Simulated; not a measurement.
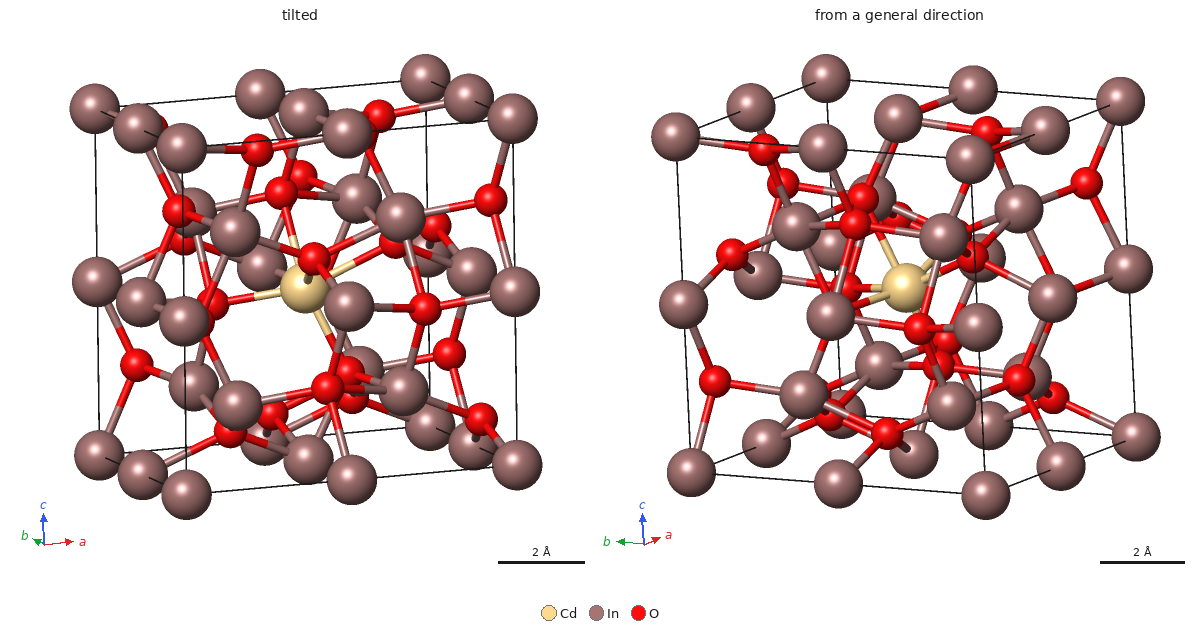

View slightly off an axis and from a general direction, drawn as a ball-and-stick model. The outline marks the supercell. The host is In₂O₃, in a cell of 40 sites, and the cell is neutral.

### What kind of defect was put in?

Cadmium on an indium site (a substitutional impurity). It is bonded to six O at about 2.2 to 2.4 Å.

The numbers come from DFT PBE, scalar-relativistic, plane waves, PAW, using plane-wave cutoff 420 eV, a 2×2×2 sampling of the Brillouin zone, Gaussian smearing of 0.02 eV, collinear spins.

### Is the defect spin-polarised?

Yes, a net moment of 1.0 μB per cell in this solution.

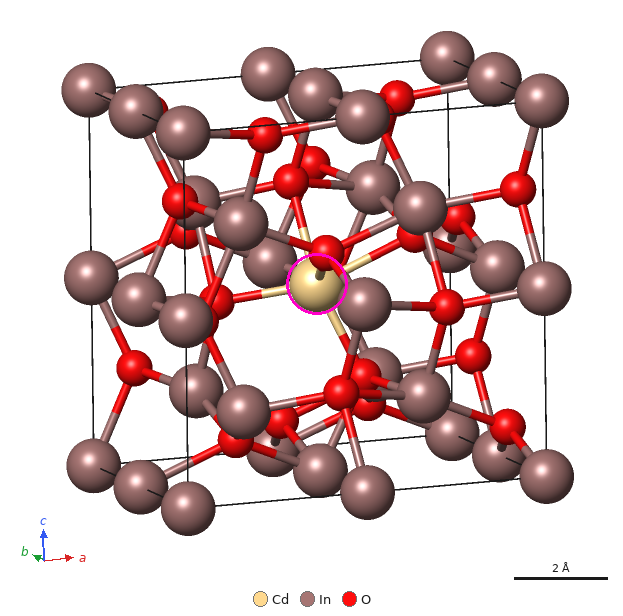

The same cell with a ring at the defect's site.

The atoms were relaxed in the host's cell with DFT PBE, scalar-relativistic, plane waves, PAW.

The PBE relaxation behind this (40 atoms in its input) needed 78 s of wall time on 8 threads of Arm Neoverse V2, with a peak memory of 2.5 GiB. The machine was shared, and the program was a development build.
